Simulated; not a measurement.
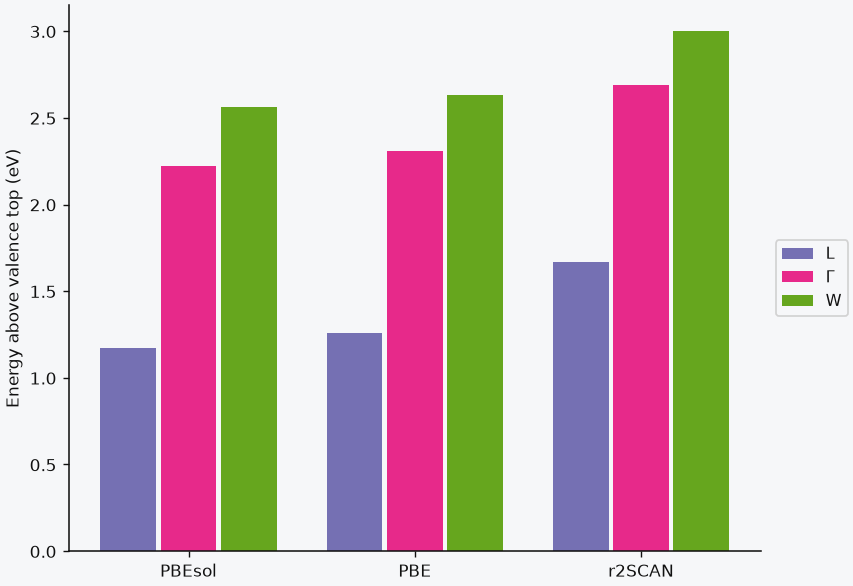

Lowest conduction level at each named k point, counted from the valence-band top at X, by several methods on one cell of Cs$_{2}$AgBiBr$_{6}$, space group Fm-3m (No. 225), 10 atoms in the primitive cell; cubic a = 11.232 Å. All runs are without spin-orbit coupling and carry no moments.

| method | program | L (eV) | Γ (eV) | W (eV) |
| --- | --- | --- | --- | --- |
| PBEsol | unnamed code | 1.17 | 2.22 | 2.56 |
| PBE | unnamed code | 1.26 | 2.31 | 2.63 |
| r2SCAN | unnamed code | 1.67 | 2.69 | 3.00 |

Question: One method is left out: HSE06. Predict its row. It was run as: HSE06, built-in PAW, 4×4×4 k mesh, 420 eV cutoff, Fermi-Dirac smearing of 0.05 eV.

Answer: Exact exchange opens the gap over the semilocal values shown, the highest of which is 1.67 eV (r2SCAN) at L. HSE06 gives 2.12 eV at L, 3.14 eV at Γ and 3.52 eV at W, which is +0.86 eV from PBE at L.

Question: Does HSE06 shift these levels rigidly from PBE?

Answer: The shifts are +0.86 eV at L, +0.83 eV at Γ and +0.89 eV at W, and at points that aren't plotted +0.85 eV (X): over the named points that both runs hold, a spread of 0.06 eV on a mean of 0.86 eV, so one shift describes them well.

Question: How do the methods rank at L?

Answer: From low to high: PBEsol 1.17, PBE 1.26, r2SCAN 1.67, HSE06 2.12 eV.

Settings. PBEsol: built-in PAW, 4×4×4 k mesh, 420 eV cutoff, Fermi-Dirac smearing of 0.05 eV. PBE: built-in PAW, 4×4×4 k mesh, 420 eV cutoff, Fermi-Dirac smearing of 0.05 eV. r2SCAN: built-in PAW, 4×4×4 k mesh, 500 eV cutoff, Fermi-Dirac smearing of 0.05 eV.

These are four of the 5 methods that were run on this cell. Spin-orbit coupling is left out, which matters for Bi and Br. PBEsol, r2SCAN and HSE06: the PAW data sets were made with another functional.

Wall time of the runs with 10 atoms in the input: PBE single point, 2.8 s on 4 threads; r2SCAN band structure, 44 s on 4 threads; PBEsol band structure, 50 s on 4 threads; HSE06 single point, 80 s on one NVIDIA H100 GPU, with 2 threads. They ran on 2 to 4 threads of various AMD EPYC and Arm Neoverse processors, plus one NVIDIA H100 GPU for one of the runs. This isn't a like-for-like benchmark. The hosts were shared with other jobs. The program was a development build.
